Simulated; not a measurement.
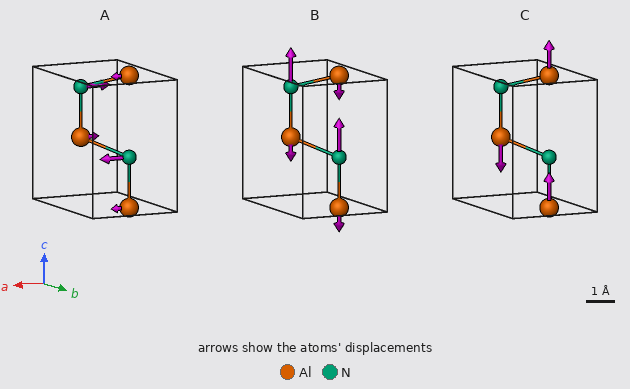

Modes of a crystal of AlN, space group P6₃mc (No. 186), at the zone centre (one member of each degenerate set). The purple arrows give the relative displacements of the atoms. Style: ball-and-stick. Shown: the cell of the calculation, from a free direction.

All numbers below come from DFT PBE, scalar-relativistic, plane waves, PAW.

Frequencies are those without the non-analytic (LO–TO) term.

Q: Which are infrared-active and which Raman-active?

A: A is E₂, Raman-active by symmetry (635 cm⁻¹). B is A₁, infrared- and Raman-active by symmetry (594 cm⁻¹). C is B₁, silent by symmetry (neither infrared- nor Raman-active) (535 cm⁻¹).

Timing: the PBE phonon run behind this took 5 min of wall time on one thread of Arm Neoverse V2, with a peak memory of 1.1 GiB. The host was shared, and the program was a development build.
